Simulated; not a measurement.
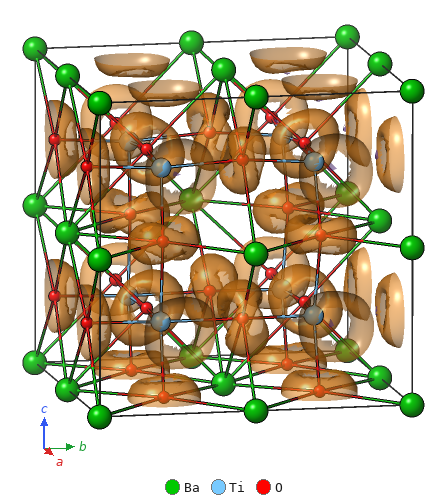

The picture shows: A barium vacancy in BaTiO3 (40-site supercell, charge −1 at the neutral defect's positions). Change of density from the neutral defect, for each electron added, positive where density is gained: orange surfaces at +0.004 and purple ones at −0.004 1/Å³, in the supercell (defect at the centre) seen slightly off an axis (the regions close to the nuclei are left out). Cores are masked to 1.0 Å (Ba), 1.0 Å (Ti) and 0.6 Å (O).

Host space group R3m; k mesh 3×3×3, Gaussian smearing of 0.05 eV; spin-polarised; the charge is compensated by a uniform background, with no correction for the cell's size. Periodic copies of the defect are only 8.0 Å apart, so its states may overlap. The defect started at one place with small seeded moments; other sites and spin states weren't tried.

Method: DFT PBE, scalar-relativistic, plane waves, PAW.

Core electrons are frozen (PAW), so the fields are smoothed inside the atomic spheres.

**Does the defect hold the charge?**

The map is the change of the whole density, so it holds the host's screening as well as the carrier: under 10 % of it stands above the even share that like atoms far from the site hold, and about 40 % lies on the twelve atoms within 3.0 Å of the site, out of 39.
- Shares are sums over atomic cells sized by the Bader volumes.
- The moment goes from 0.5 to 0.0 μB; a value that isn't whole means levels partly filled under the smearing.
- The charged cell has no gap at its Fermi level and the moment changes by less than the charge: the charge is exchanged largely with partly filled bands or levels, so in this small cell it isn't a clean charge state of the defect, whatever the isolated defect does.
- The neutral cell has no gap at its Fermi level: its highest electrons sit in a partly filled band, so moments needn't be whole; PBE's narrow gaps, its spreading of carriers and the small cell can add to this.

Run times: 13 min (charged defect), 33 s (perfect supercell) and 14 min (neutral defect), on 4 threads of Arm Neoverse N1, with other jobs on the host.
